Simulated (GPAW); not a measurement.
This input was run:

run.py:
```python
from ase.dft.bandgap import bandgap
from ase.io import read, write
from gpaw import GPAW, PW

atoms = read('MgS.xyz')

calc = GPAW(mode=PW(800),
            xc={'name': 'BEEF-vdW', 'backend': 'libvdwxc'},
            kpts={'size': (7, 7, 7), 'gamma': True},
            occupations={'name': 'fermi-dirac', 'width': 0.05},
            nbands=16,
            convergence={'density': 1e-05, 'energy': 1e-05},
            maxiter=150,
            txt='gpaw.txt')
atoms.calc = calc
energy = atoms.get_potential_energy()
forces = atoms.get_forces()
calc.write('gs.gpw')
write('result.traj', atoms)
print(f'Energy: {energy:.6f} eV')
print('Forces (eV/A):')
print(forces.round(4))
print('Fermi level:', round(calc.get_fermi_level(), 4), 'eV')
print(f'Gap: {bandgap(calc)[0]:.4f} eV, direct: {bandgap(calc, direct=True)[0]:.4f} eV')

path = atoms.cell.bandpath('GXWKGLUWLK,UX', npoints=80, eps=1e-4)
bs_calc = calc.fixed_density(kpts=path, symmetry='off', nbands=26,
                             convergence={'bands': 'CBM+6.0', 'eigenstates': 1e-6}, txt='bands.txt')
bs = bs_calc.band_structure()
bs.write('bs.json')
print(f'Gap on the path: {bandgap(bs_calc)[0]:.4f} eV')
```

MgS.xyz:
```
2
Lattice="0.0000000000 2.6016500000 2.6016500000 2.6016500000 0.0000000000 2.6016500000 2.6016500000 2.6016500000 0.0000000000" Properties=species:S:1:pos:R:3 pbc="T T T"
S      2.6016500000      2.6016500000      2.6016500000
Mg     0.0000000000      0.0000000000      0.0000000000
```

System: rocksalt MgS, space group Fm-3m, 2 atoms in the primitive cell.

Level of theory: BEEF-vdW, GPAW PAW data sets (gpaw-data 1.2.1), no spin polarisation, no spin-orbit coupling, 7×7×7 k mesh, 800 eV cutoff, Fermi-Dirac smearing of 0.05 eV; code GPAW.

What will the band structure look like? The path is Γ–X–W–K–Γ–L–U–W–L–K|U–X.

A wide-gap semiconductor or insulator. The gap along this path is 3.10 eV and indirect, from the valence-band top at Γ to the conduction-band bottom at X; the smallest direct gap is 4.06 eV, at Γ. Three bands meet at the valence-band top at Γ: it is triply degenerate (spin aside). The top valence band spans 2.2 eV and the lowest conduction band 3.4 eV. The direct gaps are 5.53 eV at U, 5.53 eV at K and 4.73 eV at X.

The PAW data sets were made with another functional. LDA, GGA and most meta-GGA functionals understate gaps.

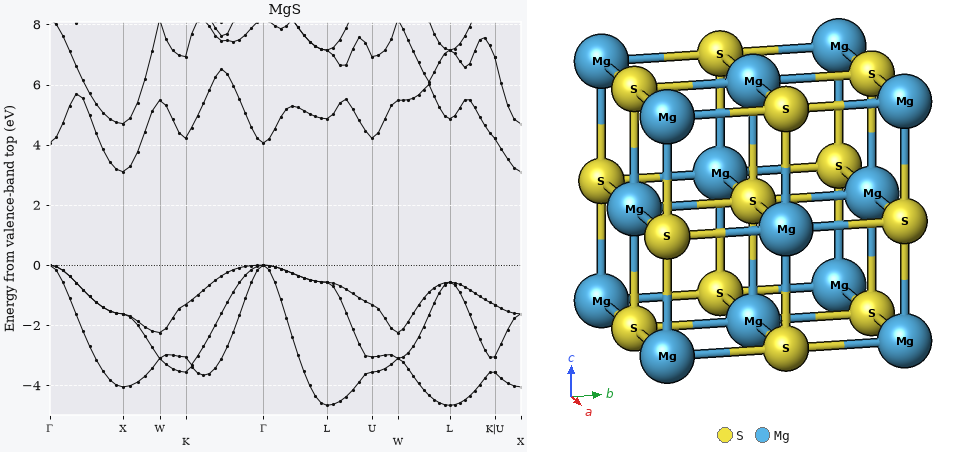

Band structure, beside the structure. Energies are counted from the top of the valence band.

The BEEF-vdW band structure behind this (2 atoms in its input) took 36 s (wall time) on one thread of Arm Neoverse V2. The host was shared with other jobs, which can slow a run.
